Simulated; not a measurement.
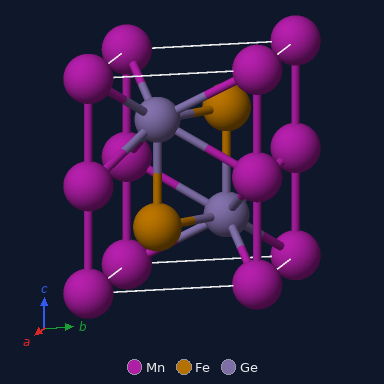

System: MnFeGe, space group P6_3/mmc (No. 194). The picture shows the cell.

The given structure:
```xyz
6
Lattice="4.1008 0.0000 0.0000 -2.0504 3.5514 0.0000 0.0000 0.0000 5.0469" Properties=species:S:1:pos:R:3 pbc="T T T"
Mn    0.0000    0.0000    0.0000
Mn    0.0000    0.0000    2.5234
Fe    0.0000    2.3676    3.7852
Fe    2.0504    1.1838    1.2617
Ge    0.0000    2.3676    1.2617
Ge    2.0504    1.1838    3.7852
```

Method: several magnetic starts of one crystal ranked with cell and atoms relaxed in each order, signs over the magnetic atoms (u up, d down); plane-wave DFT of a periodic cell. Level: PBE.

| setting | value |
| --- | --- |
| cell charge | 0 e |
| exact exchange fraction | 0 |
| potentials | PAW default |
| wave cutoff | 420 eV |
| k mesh | 12x12x8 |
| occupation rule | Gaussian |
| occupation width | 0.1 eV |

Describe the result: the energy above the lowest of each magnetic start. The cases: non-magnetic; ferromagnetic.

Among these starts the lowest is ferromagnetic; non-magnetic is 205 meV/atom higher. The largest site moment, in μB, is 0.000 for non-magnetic and 2.377 for ferromagnetic. The final order is non-magnetic for non-magnetic and ferromagnetic for ferromagnetic.

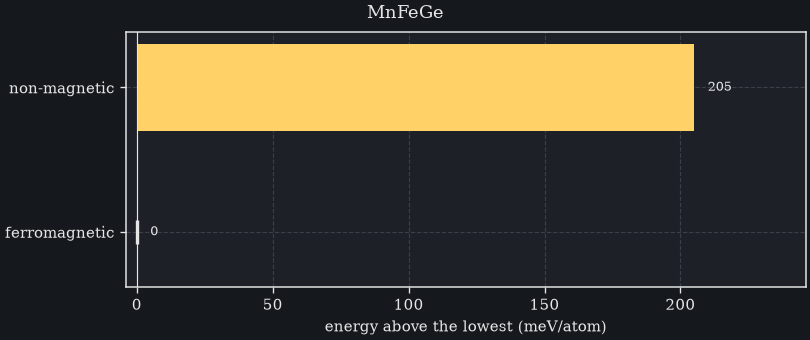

Timing: of two timed runs behind this (PBE cell relaxation; inputs of 6 atoms), the shorter took 1.8 min of wall time and the longer 4.2 min, on one thread of Arm Neoverse V2. Launch command: `dft run input.yaml --threads 1 --pin off --max-ram 2560MiB --backend cpu --events-out ev --progress --plain --runs-dir out`. The hosts were shared with other jobs. The program was a development build.
